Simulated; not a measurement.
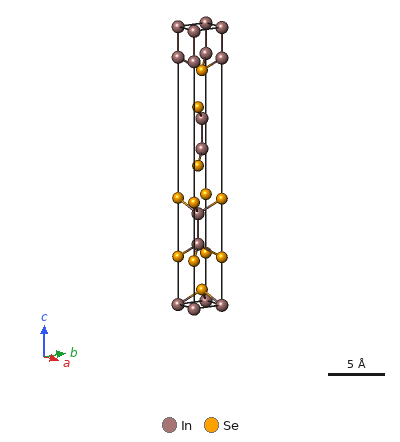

Figure 1. The structure (ball-and-stick view of the cell of the calculation, set on other vectors, seen slightly off an axis). An atom can appear more than once, as a periodic image. Near neighbours in the periodic cell (some may lie outside the picture): In has 1 In at 2.78 Å and 3 Se at 2.64 Å; Se has 3 In at 2.64 Å.

## Two runs on InSe

System: InSe (R3m, 12 atoms in the cell).
Method of run 1: DFT PBEsol, scalar-relativistic, plane waves, PAW, PAW set soft_1, no spin polarisation.

The structure derives from an entry of the Crystallography Open Database. Text and figures count atoms from 1; the logs count them from 0 in places.

## Input file, run 1
```yaml
crystal:
  lattice:
    - [-2.004425212, -3.4717663071, 0.0]
    - [2.004425212, -3.4717663071, 0.0]
    - [0.0, 0.0, 25.2856832452]
  atoms:
    - { symbol: In, position: [0.0, 0.0, 0.0011855705] }
    - { symbol: In, position: [0.3333333333, 0.3333333333, 0.3345189038] }
    - { symbol: In, position: [0.6666666667, 0.6666666667, 0.6678522372] }
    - { symbol: In, position: [1.0, 1.0, 0.1110052136] }
    - { symbol: In, position: [0.3333333333, 0.3333333333, 0.4443385469] }
    - { symbol: In, position: [0.6666666667, 0.6666666667, 0.7776718803] }
    - { symbol: Se, position: [1.0, 1.0, 0.6173361199] }
    - { symbol: Se, position: [0.3333333333, 0.3333333333, 0.9506694533] }
    - { symbol: Se, position: [0.6666666667, 0.6666666667, 0.2840027866] }
    - { symbol: Se, position: [1.0, 1.0, 0.8281730959] }
    - { symbol: Se, position: [0.3333333333, 0.3333333333, 0.1615064293] }
    - { symbol: Se, position: [0.6666666667, 0.6666666667, 0.4948397626] }
basis:
  ecutwfc: 420
kpoints:
  mp_grid: { grid: [10, 10, 2] }
hamiltonian:
  xc: pbesol
  pseudopotentials: { kind: paw, paw: { folder: soft_1 } }
scf:
  occupations: { method: gaussian, width: 0.03 }
output:
  forces: true
  stress: true
  eigenvalues: true
  write_density: true
  write_potential: true
  elf: true
  volumetric_format: npy
```

Command:
```bash
dft run input.yaml --threads 2 --pin off --max-ram 4096MiB --backend cpu --events-out ev --progress --plain --runs-dir out
```

Hardware: 2 threads of Arm Neoverse N1, 98 GiB of memory available, shared host.

## Output, shortened to warnings, some set-up lines, iterations and results (run 1)
```
Warning: [file] the record states the generating functional pbe (its physics header spells it `PBE`), which answers neither for hamiltonian.xc's functional nor for the pbesol family's — results may be inconsistent (PPs are generated against a specific XC)
Warning: [file] the record states the generating functional pbe (its physics header spells it `PBE`), which answers neither for hamiltonian.xc's functional nor for the pbesol family's — results may be inconsistent (PPs are generated against a specific XC)
Basis set: ecut = 420 eV, 6901 PW (Γ), exchange–correlation on 54×54×360 points (8 copies of the dense FFT grid, shifted against one another)
Symmetry: 18 space group operations
k-points: 28 of 200 (time reversal used)
Initial density: superposition of atomic densities (chi_scale 0.1, normalization cell, long waves kept (reshape's long-wave potential 0.70 eV rms))
[...]
SCF iter   1: F=—  HF=-65712.172575 eV  |F-HF|=—  |Δ(HF+E_count)|=         —  Δρ=4.98e-2  dr2=4.66e1  ethr=3.10e-3  ⟨swp⟩=6.0  Hψ=11601  notcnv=0  defer=6
SCF iter   2: F=—  HF=-65704.465715 eV  |F-HF|=—  |Δ(HF+E_count)|=    7.71e0  Δρ=1.94e-2  dr2=1.55e0  ethr=3.10e-3  ⟨swp⟩=4.9  Hψ=5886  notcnv=0  defer=318
SCF iter   3: F=—  HF=-65704.014988 eV  |F-HF|=—  |Δ(HF+E_count)|=   4.51e-1  Δρ=1.11e-2  dr2=3.41e-1  ethr=8.88e-4  ⟨swp⟩=2.6  Hψ=5759  notcnv=0  defer=318
SCF iter   4: F=—  HF=-65703.910027 eV  |F-HF|=—  |Δ(HF+E_count)|=   1.05e-1  Δρ=1.49e-3  dr2=1.81e-2  ethr=1.96e-4  ⟨swp⟩=2.2  Hψ=5010  notcnv=0  defer=318
SCF iter   5: F=—  HF=-65703.901449 eV  |F-HF|=—  |Δ(HF+E_count)|=   8.58e-3  Δρ=8.12e-4  dr2=3.16e-3  ethr=1.04e-5  ⟨swp⟩=2.0  Hψ=5212  notcnv=0  defer=318
SCF iter   6: F=—  HF=-65703.903177 eV  |F-HF|=—  |Δ(HF+E_count)|=   1.73e-3  Δρ=2.03e-4  dr2=5.46e-4  ethr=1.82e-6  ⟨swp⟩=2.0  Hψ=3258  notcnv=0  defer=318
SCF iter   7: F=—  HF=-65703.903242 eV  |F-HF|=—  |Δ(HF+E_count)|=   6.41e-5  Δρ=6.16e-5  dr2=4.84e-5  ethr=3.14e-7  ⟨swp⟩=2.2  Hψ=3495  notcnv=0  defer=318
SCF iter   8: F=—  HF=-65703.903284 eV  |F-HF|=—  |Δ(HF+E_count)|=   4.23e-5  Δρ=2.07e-5  dr2=2.55e-6  ethr=2.78e-8  ⟨swp⟩=2.0  Hψ=5190  notcnv=0  defer=318
SCF iter   9: F=—  HF=-65703.903285 eV  |F-HF|=—  |Δ(HF+E_count)|=   1.02e-6  Δρ=9.17e-6  dr2=7.68e-7  ethr=1.47e-9  ⟨swp⟩=2.0  Hψ=5094  notcnv=0  defer=318
SCF iter  10: F=-65703.903285 eV  HF=-65703.903285 eV  |F-HF|=1.81e-8  |Δ(HF+E_count)|=   2.42e-7  Δρ=2.94e-6  dr2=4.05e-8  ethr=5.75e-11  ⟨swp⟩=14.1  Hψ=23512  notcnv=0
SCF 1 converged in 10 iterations: F = -65703.903285 eV  dr2 = 4.05e-8
SCF converged after 10 iterations
Free energy (F): -65703.903285 eV
Harris-Foulkes:  -65703.903285 eV  (|F-HF|=1.81e-8)
Internal energy: -65703.903285 eV  (E = F + TS)
E sigma→0 (E₀):  -65703.903285 eV
Fermi energy:    7.131498 eV
--- Per-component energies (eV) ---
  E_band       = -2793.611262
  E_kinetic    = 1975.535675
  E_local      = -24758.691707  (includes V_loc(G=0)·N_el)
  E_nonlocal   = -144.704178
  E_hartree    = 12006.105440
  E_xc         = -1355.285066
  E_vxc        = -1076.720274  (∫ρ·V_xc dr)
  E_paw        = -37346.922906  (= ΣΔE_a)
  E_vpaw       = -2801.248809  (= ΣTr[D̂ρ^β])
  E_aug_tail   = -0.001433  (compensation charges beyond the density's cutoff)
  E_ewald      = -16087.405242
  E_core_change = 7.466132  (= ΣΔE_core)
  E_smearing   = -0.000000  (= −TS)
  E_closure    = -0.000000  (closes the sum)
  Σ components = -65703.903285   (vs F -65703.903285, Δ=0.00e0)
--- Forces (eV/Å), atoms counted from 1 ---
  atom   1  In     0.00000000    -0.00000000     0.00093908
  atom   2  In     0.00000000    -0.00000000     0.00093908
  atom   3  In    -0.00000000    -0.00000000     0.00093908
  atom   4  In     0.00000000    -0.00000000    -0.00090438
  atom   5  In     0.00000000    -0.00000000    -0.00090438
  atom   6  In    -0.00000000    -0.00000000    -0.00090438
  atom   7  Se     0.00000000     0.00000000    -0.00006996
  atom   8  Se    -0.00000000     0.00000000    -0.00006996
  atom   9  Se    -0.00000000     0.00000000    -0.00006996
  atom  10  Se    -0.00000000     0.00000000     0.00001044
  atom  11  Se     0.00000000     0.00000000     0.00001044
  atom  12  Se    -0.00000000     0.00000000     0.00001044
  max |Σ_I F_I| component: 7.45e-5 eV/Å
--- Stress (GPa, compression-positive) ---
       -0.001322       0.000000      -0.000000
        0.000000      -0.001322       0.000000
       -0.000000      -0.000000       0.000333
  P = ⅓ Tr σ = -0.0008 GPa (-0.008 kbar)
```

For run 2 the input was changed thus:
```diff
+  max_iter: 75
-  write_density: true
-  write_potential: true
-  elf: true
-  volumetric_format: npy
+magnetization:
+  spin_polarized: true
+  initial_magnetization: 15
```

What does this change do to the results?

The energy is the same within 0.01 meV per atom. With spin allowed, the absolute moment of the cell comes to 0.00 μB. The SCF takes 15 iterations against 10. On the same kind of shared host run 2 took about 2.2 times as long.

## Output, shortened to warnings, some set-up lines, iterations and results (run 2)
```
Warning: [file] the record states the generating functional pbe (its physics header spells it `PBE`), which answers neither for hamiltonian.xc's functional nor for the pbesol family's — results may be inconsistent (PPs are generated against a specific XC)
Warning: [file] the record states the generating functional pbe (its physics header spells it `PBE`), which answers neither for hamiltonian.xc's functional nor for the pbesol family's — results may be inconsistent (PPs are generated against a specific XC)
WARN: the starting moments were not kept: the SCF closed with an absolute magnetisation of 2.0e-5 μB, where they sum to 15 μB in size (12 sites). That is at most 0.1 of that sum. Measured as dr2_m measures the in/out step, that magnetisation stands 5.9e-12 eV from none, at or under the dr2_threshold of 1.0e-7 eV: it is no larger than a step whose dr2_m would equal this threshold. The system may …
Basis set: ecut = 420 eV, 6901 PW (Γ), exchange–correlation on 54×54×360 points (8 copies of the dense FFT grid, shifted against one another)
Symmetry: 18 space group operations
k-points: 28 of 200 (time reversal used)
Initial density: superposition of atomic densities (chi_scale 0.1, normalization cell, long waves kept (reshape's long-wave potential 0.70 eV rms))
[...]
SCF iter   1: F=—  HF=-65687.154059 eV  |F-HF|=—  |Δ(HF+E_count)|=         —  Δρ=8.99e-2 (↑8.99e-2 ↓8.73e-2)  dr2=7.36e1  dr2_m=2.29e1  M=15.000 μB ∫|m|=15.109 μB  β_m=1.00  …
SCF iter   2: F=—  HF=-65696.919730 eV  |F-HF|=—  |Δ(HF+E_count)|=         —  Δρ=3.41e-2 (↑3.41e-2 ↓3.05e-2)  dr2=2.37e1  dr2_m=2.37e0  M=0.070 μB ∫|m|=1.000 μB  β_m=0.30  …
SCF iter   3: F=—  HF=-65699.371396 eV  |F-HF|=—  |Δ(HF+E_count)|=    2.45e0  Δρ=2.29e-2 (↑2.01e-2 ↓2.29e-2)  dr2=2.97e0  dr2_m=1.19e0  M=0.010 μB ∫|m|=0.721 μB  β_m=0.30  …
SCF iter   4: F=—  HF=-65701.502283 eV  |F-HF|=—  |Δ(HF+E_count)|=    2.13e0  Δρ=1.67e-2 (↑1.29e-2 ↓1.67e-2)  dr2=4.59e-1  dr2_m=5.95e-1  M=0.007 μB ∫|m|=0.543 μB  β_m=0.30  …
SCF iter   5: F=—  HF=-65702.653855 eV  |F-HF|=—  |Δ(HF+E_count)|=    1.15e0  Δρ=9.91e-3 (↑9.46e-3 ↓9.91e-3)  dr2=4.88e-2  dr2_m=2.99e-1  M=0.001 μB ∫|m|=0.409 μB  β_m=0.30  …
[... 6 lines ...]
SCF iter  12: F=—  HF=-65703.903284 eV  |F-HF|=—  |Δ(HF+E_count)|=   1.16e-6  Δρ=6.19e-6 (↑5.29e-6 ↓6.19e-6)  dr2=7.08e-7  dr2_m=4.55e-8  M=0.000 μB ∫|m|=0.000 μB  β_m=0.85  …
SCF iter  13: F=—  HF=-65703.903285 eV  |F-HF|=—  |Δ(HF+E_count)|=   8.93e-7  Δρ=2.28e-6 (↑2.28e-6 ↓2.15e-6)  dr2=1.28e-7  dr2_m=3.23e-9  M=0.000 μB ∫|m|=0.000 μB  β_m=0.79  …
SCF iter  14: F=—  HF=-65703.903285 eV  |F-HF|=—  |Δ(HF+E_count)|=   1.33e-7  Δρ=7.94e-7 (↑6.93e-7 ↓7.94e-7)  dr2=8.51e-9  dr2_m=8.84e-10  M=0.000 μB ∫|m|=0.000 μB  β_m=0.90  …
SCF iter  15: F=-65703.903285 eV  HF=-65703.903285 eV  |F-HF|=4.66e-10  |Δ(HF+E_count)|=   2.48e-8  Δρ=1.47e-7 (↑1.23e-7 ↓1.47e-7)  dr2=2.49e-10  dr2_m=3.23e-11  M=0.000 μB …
SCF 1 converged in 15 iterations: F = -65703.903285 eV  dr2 = 2.49e-10
WARN: the starting moments were not kept: the SCF closed with an absolute magnetisation of 2.0e-5 μB, where they sum to 15 μB in size (12 sites). That is at most 0.1 of that sum. Measured as dr2_m measures the in/out step, that magnetisation stands 5.9e-12 eV from none, at or under the …
SCF converged after 15 iterations
Magnetization: 0.0000 μB (87.0000 up, 87.0000 down)
Absolute magnetization: 0.0000 μB (∫|ρ↑−ρ↓|, with the PAW one-centre terms)
Spin contamination: 0.0000 ħ² per cell (⟨S²⟩ above its minimum at these occupations)
Per-site moments (μB) at R_I (Å): [(3.0804388619055357e-7, 1.0904790033789689), (3.0804388619632086e-7, 1.0904790033789677), (3.0804388620230324e-7, 1.0904790033789677), (3.047858676430255e-7, 1.0904039115348458), (3.047858676671644e-7, 1.0904039115348456), (3.0478586744062035e-7, …
Free energy (F): -65703.903285 eV
Harris-Foulkes:  -65703.903285 eV  (|F-HF|=4.66e-10)
Internal energy: -65703.903285 eV  (E = F + TS)
[...]
```

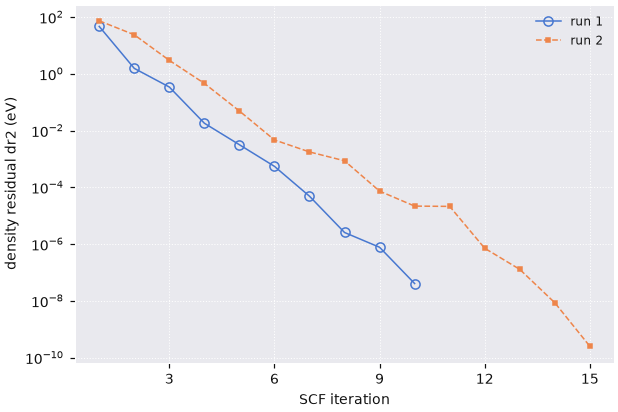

Figure 2. Convergence of the two runs: density residual dr2 against the SCF iteration. Run 1 takes 10 iterations in all, and run 2 takes 15.

## The two runs side by side

```csv
quantity,run 1,run 2
outcome,converged,converged
free energy per atom (eV),−5475.3253,−5475.3253
gap on the mesh (eV),0.37,0.37
pressure (GPa),0.00,0.00
largest force (eV/Å),0.001,0.001
SCF iterations,10,15
irreducible k-points,28,28
plane waves at Γ,6901,6901
net moment of the cell (μB),–,0.00
absolute moment of the cell (μB),–,0.00
wall time (shared host),2.6 min,5.6 min
```

For run 1: Warnings: the PAW datasets were made with another functional. For run 2: A setting was made wrong on purpose: a spin that needn't suit the system (`magnetization`). It hardly changed the energy here: the run converged to that of the sound run within 1 meV per atom. Warnings: the PAW datasets were made with another functional; starting moments were lost or changed.
